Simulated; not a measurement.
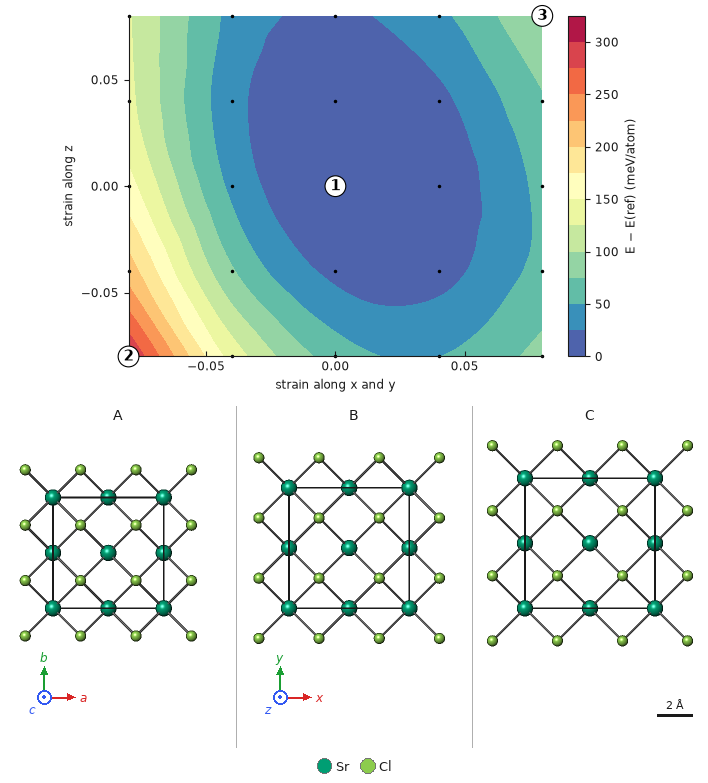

Energy scan for solid SrCl$_{2}$ (Fm-3m), in which the cell is strained equally along x and y and separately along z, with the atoms kept at their fractional coordinates. x, y and z are the Cartesian axes of the input. The map is interpolated between the computed points (dots). The frames are shuffled; each belongs to one numbered point. Style: ball-and-stick. Shown: the conventional cell (4 times the calculation's cell), along the c axis. Lengths and directions refer to the drawn axes.

Level of theory: DFT PBE, scalar-relativistic, plane waves, PAW. (plane-wave cutoff 420 eV; k-point mesh 6 × 6 × 6; occupations gaussian; smearing width 0.05 eV; no spin polarisation). Energies (free energies at the smearing named) are counted from the cell as listed in its source, which wasn't relaxed.

### Which frame belongs to which numbered point?

Point 1 is frame B, at (0.000, 0.000) and 0 meV/atom; 2 is frame A, at (−0.080, −0.080) and 300 meV/atom; 3 is frame C, at (0.080, 0.080) and 102 meV/atom. In pairs of (strain along x and y; strain along z): the lowest computed point lies at (0.000, 0.000) (0 meV/atom), the highest at (−0.080, −0.080) (300 meV/atom). The valley is tilted: raising the in-plane strain is made harder by raising the strain along z. Over the ranges scanned the energy rises more along the first axis, the in-plane strain. The pressure runs from −4.3 GPa at (0.080, 0.080) to 17.6 GPa at (−0.080, −0.080).

Run times: 25 of the runs behind this (PBE single point; inputs of 3 atoms) took 1.1 to 2.9 s of wall time each (median 2.4 s), on one thread of Arm Neoverse V2 or Intel Xeon 6975P-C (Granite Rapids). Launch command: `dft run input.yaml --threads 1 --pin off --max-ram 2560MiB --backend cpu --events-out ev --progress --plain --runs-dir out`. The hosts were shared, so the times are rough. The program was a development build.
